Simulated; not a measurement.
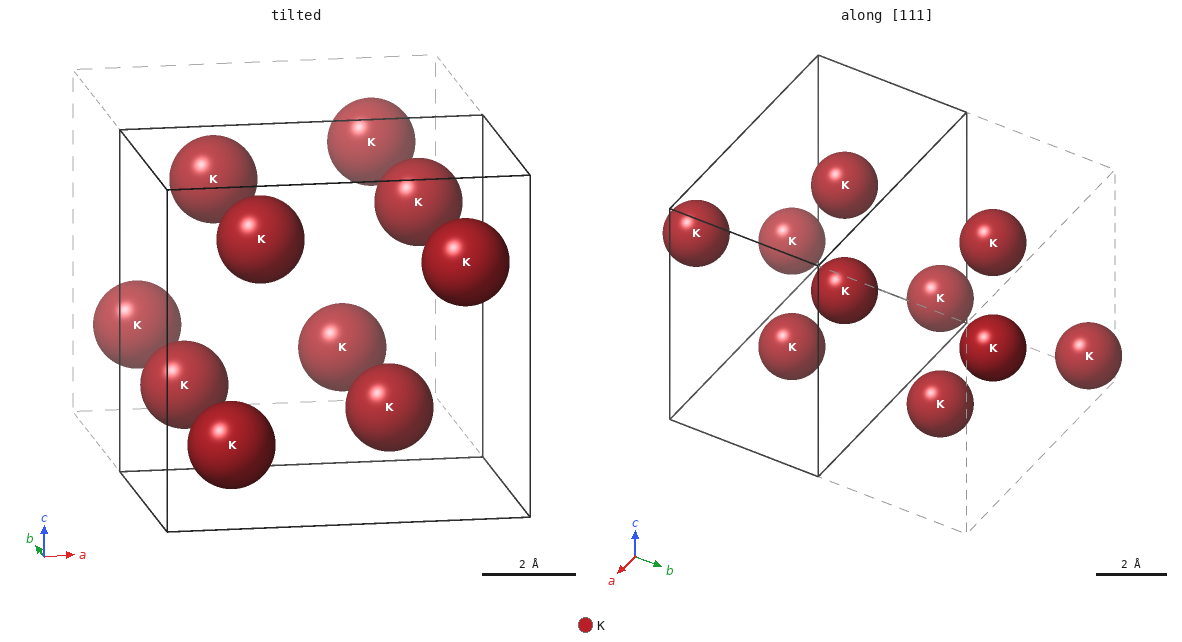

Drawn in the spheres-only manner and seen slightly off an axis and along [111]. 1×2×1 cells are drawn; the solid outline is the conventional unit cell. Cell: a = 8.063 Å, b = 4.983 Å, c = 7.717 Å, α = 90.00°, β = 90.91°, γ = 90.00°.

The element is potassium. The atoms follow space group C2/m (No. 12); the Bravais lattice is base-centred monoclinic. The cell holds four atoms.

The cell started as a structure listed in the Materials Project. The cell was then strained or its atoms displaced on purpose. An electronic-structure calculation with the program was run on it.

Time and hardware: the PBEsol single point behind this (2 atoms in its input) took 30 s of wall time on one thread (processor not recorded). The program was a development build.
